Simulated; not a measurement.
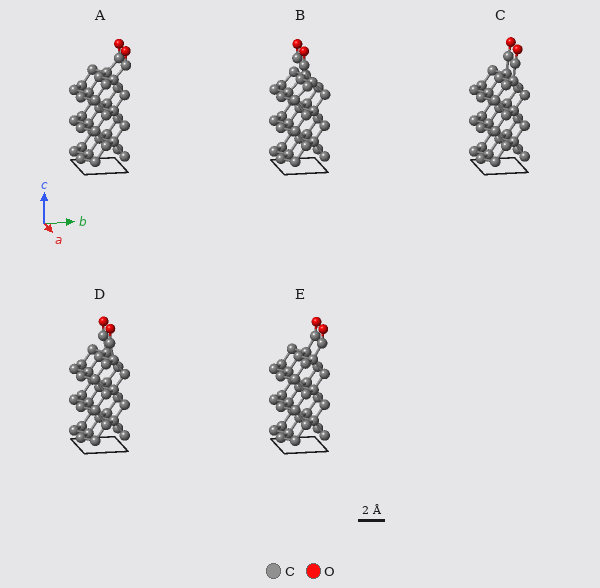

5 geometries from one constrained relaxation of a slab of composition C₁₃O (cut from the Fd-3m phase), in shuffled order. A ball-and-stick model of the 2 × 1 repeat of the cell, outlined in the plane, without the vacuum, seen slightly off an axis.

Case: CO put at a bridge C-C site. The slab is the (1 1 0) face of C with CO on it. 6 atoms are held fixed.

Method: DFT PBEsol, scalar-relativistic, plane waves, PAW. Set-up: plane-wave cutoff 420 eV; k-point mesh 11 × 8 × 1; occupations gaussian; smearing width 0.05 eV; no spin polarisation; dipole correction; atoms relaxed in a fixed cell; force threshold 0.03 eV/Å; at most 70 steps.

Question: Put them in the order of the run, from the start to the converged end.

Answer: B, D, C, E, A. They are steps 0, 3, 6, 9, 15, at +2.510 eV per cell of the calculation, +1.143 eV per cell of the calculation, +0.969 eV per cell of the calculation, +0.289 eV per cell of the calculation relative to the last. Over 15 geometry steps the energy falls by 2.510 eV per cell of the calculation. The largest force component left free by the constraints goes from 6 to 0.0032 eV/Å. The largest moves, 1.77 Å, are those of C and O atoms. Largest moves by element: C 1.77 Å, O 1.76 Å. The cell stays as it was. Some distances before and after: C–C 1.896 → 2.548 Å, C–C 1.428 → 1.539 Å, C–C 1.473 → 1.569 Å, C–C 1.574 → 1.519 Å. Among the angles between lasting bonds that change: C–C–C 161.2° → 103.2°, C–C–C 78.2° → 112.9°, C–C–O 154.5° → 138.0°. The run may lie on a higher electronic state than the lowest, so the end point isn't shown to be the ground-state structure.

Limits of the set-up: the periodic images lie only 2.5 Å apart, so the values are limited by the cell's size.

Timing: the PBEsol relaxation behind this (14 atoms in its input) took 20 min on one thread of Intel Xeon at 2.5 GHz (Skylake/Cascade Lake), with a peak memory of 0.57 GiB. Launch command: `dft run input.yaml --threads 1 --pin off --max-ram 2560MiB --backend cpu --events-out ev --progress --plain --runs-dir out`. The host was shared, and the program was a development build.
